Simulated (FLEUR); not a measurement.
**A series of single points on Si**

System: Si (2 atoms in the cell).
Method: Kohn-Sham DFT of a periodic cell, LDA, all-electron, no spin polarisation (FLEUR MaX-R8.1 (later development tree)).

The 5 runs differ only in the geometry, by an even scaling of the cell at fixed fractional positions. The structure derives from a Materials Project entry.

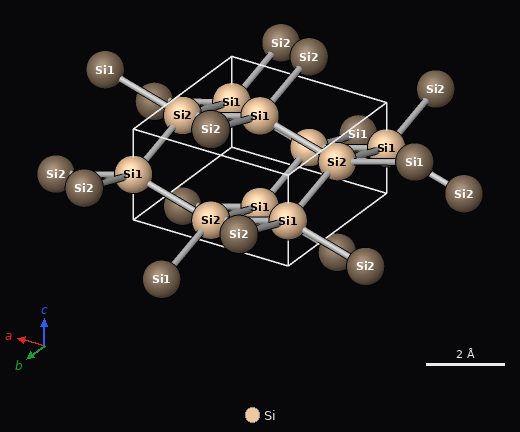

Figure 1. The structure of run 3 (ball-and-stick view of the cell 2 times as large as that of the calculation, set on its symmetry axes, seen at an oblique angle; neighbours outside the cell are drawn fainter; atoms are numbered from 1 in the order of the input). An atom can appear more than once, as a periodic image.

## Input of run 3
```
<?xml version="1.0" encoding="UTF-8" standalone="no"?>
<fleurInput fleurInputVersion="0.39">
   <comment>
      Si                                                                                                  
   </comment>
   <calculationSetup>
      <cutoffs Kmax="4.69" Gmax="14.5" GmaxXC="14.5" numbands="0"/>
      <scfLoop itmax="60" minDistance="0.00001" maxIterBroyd="15" imix="Anderson" alpha="0.05" precondParam="0.0" spinf="2.0" sdNocoIR="T"/>
      <coreElectrons ctail="T" frcor="F" kcrel="0" coretail_lmax="0"/>
      <xcFunctional name="vwn" relativisticCorrections="F"/>
      <magnetism jspins="1"/>
      <soc l_soc="F" theta="0.0" phi="0.0" spav="F"/>
      <expertModes spex="0" secvar="F"/>
      <geometryOptimization l_f="F" forcealpha="1.0" forcemix="BFGS" epsdisp="0.00001" epsforce="0.00001"/>
      <ldaU l_linMix="F" mixParam="0.05" spinf="1.0"/>
   </calculationSetup>
   <cell>
      <bzIntegration valenceElectrons="24.0" mode="hist" fermiSmearingEnergy="0.00183747">
         <kPointListSelection listName="default-1"/>
         <!-- k-points included here -->
         <xi:include xmlns:xi="http://www.w3.org/2001/XInclude" href="kpts.xml"> </xi:include>
      </bzIntegration>
      <!-- symmetry operations included here -->
      <xi:include xmlns:xi="http://www.w3.org/2001/XInclude" href="sym.xml"> </xi:include>
      <bulkLattice scale="1.0000000000">
         <bravaisMatrix>
            <row-1>   -4.4812441949665560     4.4812441949665560     2.5119475338206350</row-1>
            <row-2>    4.4812441949665560    -4.4812441949665560     2.5119475338206350</row-2>
            <row-3>    4.4812441949665560     4.4812441949665560    -2.5119475338206350</row-3>
         </bravaisMatrix>
      </bulkLattice>
   </cell>
   <atomSpecies>
      <species name="Silicon (Si)" element="Si" atomicNumber="14">
         <mtSphere radius="2.09" gridPoints="715" logIncrement="0.016"/>
         <atomicCutoffs lmax="9" lnonsphr="9"/>
         <electronConfig flipSpins="F">
            <coreConfig>(1s1/2)</coreConfig>
            <valenceConfig>(2s1/2) (2p1/2) (2p3/2) (3s1/2) (3p1/2) (3p3/2)</valenceConfig>
            <stateOccupation state="(3p1/2)" spinUp="0.333333" spinDown="0.333333"/>
            <stateOccupation state="(3p3/2)" spinUp="0.666667" spinDown="0.666667"/>
         </electronConfig>
         <energyParameters s="3" p="3" d="3" f="4"/>
         <lo type="SCLO" l="0" n="2" eDeriv="0"/>
         <lo type="SCLO" l="1" n="2" eDeriv="0"/>
         <lo type="SCLO" l="2" n="3" eDeriv="2"/>
         <lo type="SCLO" l="3" n="4" eDeriv="2"/>
      </species>
   </atomSpecies>
   <atomGroups>
      <atomGroup species="Silicon (Si)">
         <relPos label="                   1">-3.000/8.000 3.000/8.000 -1.000/4.000</relPos>
         <relPos label="                   2">3.000/8.000 -3.000/8.000 1.000/4.000</relPos>
         <force calculate="T" relaxXYZ="TTT"/>
      </atomGroup>
   </atomGroups>
   <output dos="F" band="F" slice="F">
      <checks vchk="F" cdinf="F"/>
      <bandDOS minEnergy="-.5*Htr" maxEnergy="0.5*Htr" sigma="0.015" storeEVData="T"/>
      <vacuumDOS vacdos="F" integ="F" star="F" nstars="0" locx1="0.0" locy1="0.0" locx2="0.0" locy2="0.0" nstm="0" tworkf="0.0"/>
      <unfoldingBand unfoldBand="F" supercellX="1" supercellY="1" supercellZ="1"/>
      <plotting iplot="0" polar="F">
         <plot TwoD="T" vec1="  1.0  0.0  0.0" vec2="  0.0  1.0  0.0" vec3="  0.0  0.0  1.0" zero="  0.0  0.0  0.0" file="plot"/>
      </plotting>
      <chargeDensitySlicing numkpt="0" minEigenval="0.0" maxEigenval="0.0" nnne="0" pallst="F"/>
      <specialOutput eonly="F"/>
      <moessbauerParams electricFieldGradient="T" isomerShift="T" coreHyperfine="T" valenceHyperfine="T"/>
      <magneticCircularDichroism mcd="F" energyLo="-10.0" energyUp="0.0"/>
   </output>
  <!-- We include the file relax.xml here to enable relaxations (see documentation) -->
  <xi:include xmlns:xi="http://www.w3.org/2001/XInclude" href="relax.xml"> <xi:fallback/> </xi:include>
</fleurInput>
```

Command:
```bash
inpgen -f crystal.txt -profile fastHighL; fleur_MPI
```

Run 2 has the same physical settings and fractional positions; its lattice vectors (Å) are:
```
  -2.339323    2.339323    1.311300
   2.339323   -2.339323    1.311300
   2.339323    2.339323   -1.311300
```

## Results, with one run withheld

```tsv
run	volume per atom (Å³)	free energy per atom, from the lowest run given (meV)
1	14.053	15.83
2	14.352	?
3	14.950	0.00
4	15.548	11.38
5	15.847	22.26
```

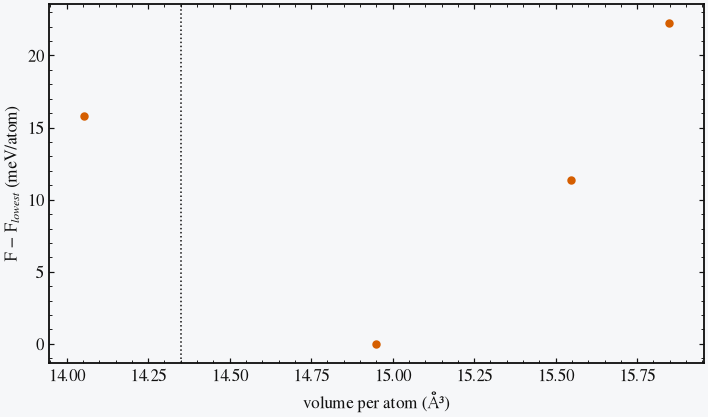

Figure 2. Free energy per atom of the runs given; the dotted line marks run 2.

Estimate the energy of run 2 from the others.

A quadratic polynomial in V^(−2/3) (the Birch–Murnaghan form), fitted to the 4 runs given, misses them by at most 0.06 meV per atom. With x = V^(−2/3) − 0.16388 Å⁻², it reads F = 1.0924 − 1574 x + 4.4045e+05 x² (meV per atom). At run 2 it gives 5.59 meV per atom, and the run itself gives 5.48. The fit has its minimum at 14.830 Å³ per atom, where V d²F/dV² gives 116 GPa. Cell shape and fractional positions are held, so this is the stiffness under even scaling; the relaxed bulk modulus wasn't computed.

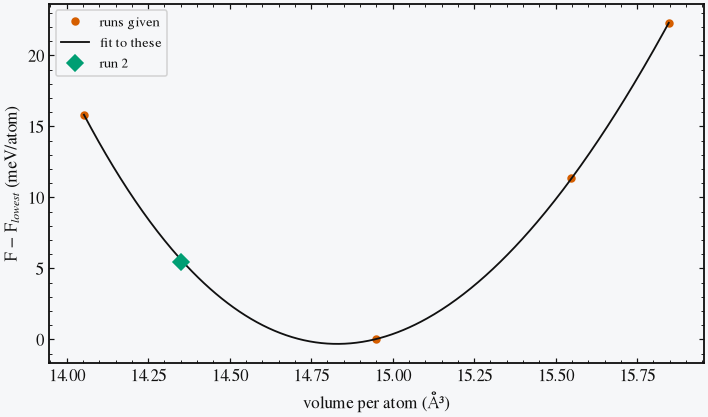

Figure 3. The fit and the withheld run.

## Output (run 2)
```
Welcome to FLEUR        (www.flapw.de)
      MaX-Release 8.1          (www.max-centre.eu)

 ========== k-point set info ==========
 Selected k-point list: default-1
 k-point list type: mesh
 11 x 11 x 11
 Number of k points: 126

 ------------Calculation Setup---------------------------
 Number of MPI-tasks      :            1
 Number of PE/node        :            1
 Number of OMP-threads    :            1
 Most efficient MPI parallelization for:
           1           2           3           6           7           9          14          18          21          42          63         126
 Additional eigenvalue parallelization possible
 Number of basis functions:          405
 Approximate size of matrices (H+S) per k-point:         0.002 GB
 --------------------------------------------------------

 Iteration:     1   Distance:       5.73818340 me/bohr^3

 Iteration:     2   Distance:       5.43381840 me/bohr^3

 Iteration:     3   Distance:       0.86350355 me/bohr^3

 Iteration:     4   Distance:       0.36834337 me/bohr^3

 Iteration:     5   Distance:       0.09595482 me/bohr^3

 Iteration:     6   Distance:       0.01082738 me/bohr^3

 Iteration:     7   Distance:       0.00842472 me/bohr^3

 Iteration:     8   Distance:       0.00057134 me/bohr^3

 Iteration:     9   Distance:       0.00005904 me/bohr^3

 Iteration:    10   Distance:       0.00002916 me/bohr^3

 Iteration:    11   Distance:       0.00000305 me/bohr^3

 ********************************************************************
 Run finished successfully
 Stop message:
   all done
 ********************************************************************
```

Cost: 5 timed runs behind this (LDA equation of state; inputs of 2 atoms) took 57 to 69 s of wall time each (median 62 s), on one thread of Arm Neoverse V2. The hosts were shared with other jobs, which can slow a run.
